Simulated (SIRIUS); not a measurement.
```
Co Ti
1.0
     3.57100    0.00000    0.00000
     0.00000    3.57100    0.00000
     0.00000    0.00000    3.57100
Co Ti
3 1
Direct
  0.50000 0.50000 0.00000
  0.50000 0.00000 0.50000
  0.00000 0.50000 0.50000
  0.00000 0.00000 0.00000
```

Space group Pm-3m; spin-polarised.

Computed with SIRIUS, Kohn-Sham DFT of a periodic cell, PBEsol, all-electron FP-LAPW.

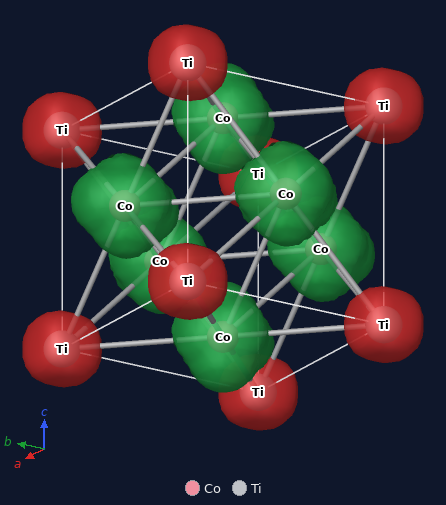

TiCo3. Isosurfaces of the magnetisation density (up minus down) at +0.03 (green) and −0.03 e/Å³ (red), seen at an oblique angle. Sticks mark near contacts.

Which atoms carry the moments, and with what signs?

Answer. The largest spin moments sit on Co: +0.3 μB (×3) in one cell of 4 atoms, with smaller moments on other sites: Ti (up to −0.11 μB): parallel moments on the main sites in this solution. The cell of the calculation (4 atoms) carries 0.8 μB of net spin moment.

Run time: the PBEsol single point behind this (4 atoms in its input) took 2.9 min on 2 threads of Arm Neoverse V2. The host was shared, so the time is rough.
